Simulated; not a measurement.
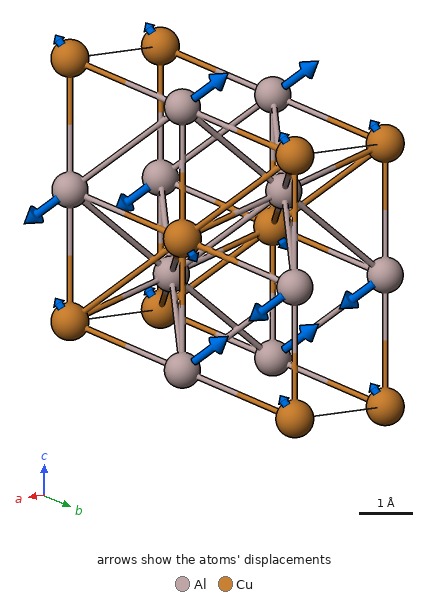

Lattice vibrations of crystalline Al$_{2}$Cu, space group P4/mmm (No. 123), at the zone centre of a doubled cell. The levels lie at 60, 114, 128, 150, 154 (×2), 157, 192, 242, 312, 322, 326, 356 (×2), 358 cm⁻¹. One mode is drawn. Displacements are drawn as blue arrows; their common scale and sign are arbitrary. The picture is a ball-and-stick view of the cell of the calculation, seen from a free direction.

Method: DFT r2SCAN, scalar-relativistic, plane waves, PAW. (plane-wave cutoff 500 eV; k-point mesh 12 × 10 × 10; occupations gaussian; smearing width 0.15 eV; no spin polarisation)

Question: Which of these frequencies is the drawn mode's?

Answer: The level at 322 cm⁻¹. This is a non-degenerate mode, level 10 of 13, counted from below (the three translations aside). Atoms of one kind move against one another, with no net shift of any sublattice; the kinetic energy is shared as Al 85 %, Cu 15 %. It changes sign from one half of the doubled cell to the other: it belongs to the zone boundary, q = (0, 1/2, 1/2) in the reciprocal vectors of the undoubled cell.

The r2SCAN phonon run behind this needed 2.6 min of wall time on 2 threads of AMD EPYC 9R45 (Zen 5), with a peak memory of 1.7 GiB. Command: `dft run input.yaml --threads 2 --pin off --max-ram 5120MiB --backend cpu --events-out ev --progress --plain --runs-dir out`. The host was shared, and the program was a development build.
